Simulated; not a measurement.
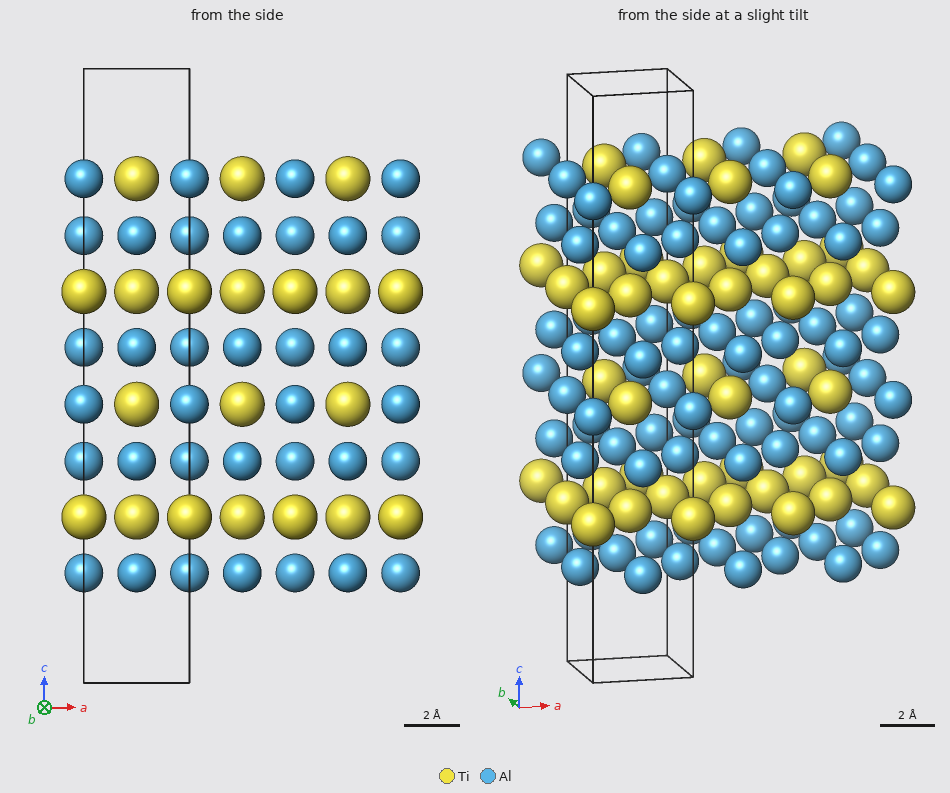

A spheres-only picture of a periodic slab, seen from the side and from the side at a slight tilt. The surface normal points up in side views; the box is the simulation cell. 3×2 cells are drawn in the plane, with atoms at the edges repeated.

The cell holds 6 Ti, 10 Al.

**Give the termination of both faces.**

The top face ends in Al and Ti, the bottom face in Al. The faces differ, so the slab can carry a dipole.

**What is the thickness of the slab?**

About 15 Å from the lowest to the highest atom, with about 8 Å of vacuum to the next image.

**State the number of planes and their content from above.**

Eight planes: TiAl / Al / Ti / Al / TiAl / Al / Ti / Al.

Its origin is a structure listed in the Materials Project. The crystal was then opened or pressed together across a cut. It was the input of a calculation with the program.

At this level of theory the run's own cell isn't at rest (forces up to 0.9 eV/Å), so its distances can differ from those at equilibrium, the more so the softer the solid.

Cost: the PBEsol single point behind this (16 atoms in its input) took 42 s of wall time on 2 threads of Arm Neoverse V2, with a peak memory of 1 GiB. Launch command: `dft run input.yaml --threads 2 --pin off --max-ram 5120MiB --backend cpu --events-out ev --progress --plain --runs-dir out`. The host was shared, and the program was a development build.
